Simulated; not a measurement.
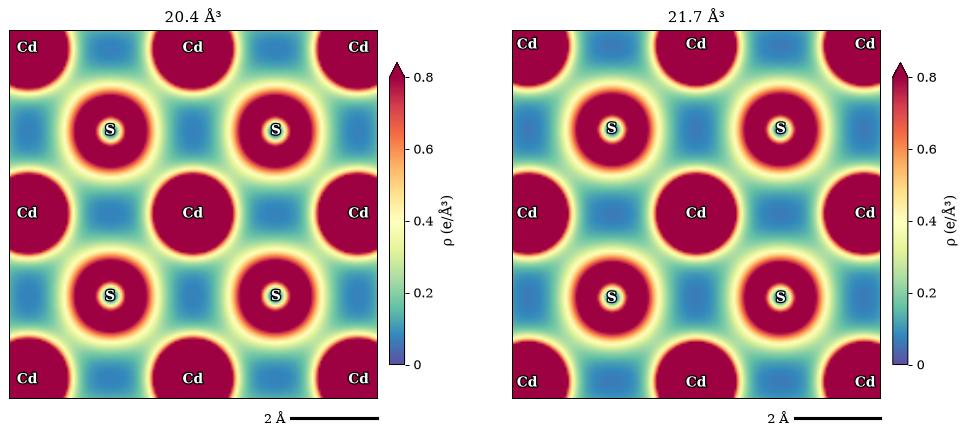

CdS. The valence electron density of cells scaled evenly to different volumes (given per atom above each panel), on the (011) plane of each (indices in the axes of the cell below), at one length scale and on one colour scale.

A structure from a database of computed crystals, not necessarily the ambient phase.

Computed with Kohn-Sham DFT of a periodic cell, HSE06, built-in PAW.

Core electrons are frozen (PAW), and the valence fields are smoothed inside the atomic spheres.

The largest cell:

```cif
data_structure
_symmetry_space_group_name_H-M 'P 1'
_symmetry_Int_Tables_number 1
_cell_length_a 3.9449
_cell_length_b 3.9449
_cell_length_c 3.9449
_cell_angle_alpha 60.000
_cell_angle_beta 60.000
_cell_angle_gamma 60.000
_cell_volume 43.41
loop_
_atom_site_label
_atom_site_type_symbol
_atom_site_fract_x
_atom_site_fract_y
_atom_site_fract_z
_atom_site_occupancy
Cd1 Cd 0.00000 0.00000 0.00000 1
S1 S 0.50000 0.50000 0.50000 1
```

| volume (Å³/atom) | Cd–S contact in the plane (Å) | ρ at its midpoint (e/Å³) | pressure (GPa) | gap on the mesh (eV) | 
| --- | --- | --- | --- | --- |
| 20.45 | 2.735 | 0.276 | −0.7 | 1.24 | 
| 20.87 | 2.753 | ? | ? | ? | 
| 21.71 | 2.789 | 0.250 | −4.7 | 1.22 | 

### What values belong in the row with question marks?

Over the known rows ln ρ falls by 1.83 per Å of Cd–S distance (the line through the two), which gives 0.267 e/Å³ at 2.753 Å; the calculation gives 0.267 e/Å³. For the pressure, a straight line in volume between the neighbouring rows gives −2.0 GPa; the calculation gives −2.2. For the gap on the mesh, a straight line in volume between the neighbouring rows gives 1.23 eV; the calculation gives 1.24.

Timing: 3 timed runs behind this (HSE06 single point; inputs of 2 atoms) took 11 to 13 s of wall time each, on one NVIDIA H100 GPU, with 2 threads of AMD EPYC 7R13 (Zen 3). The hosts were shared, and the program was a development build.
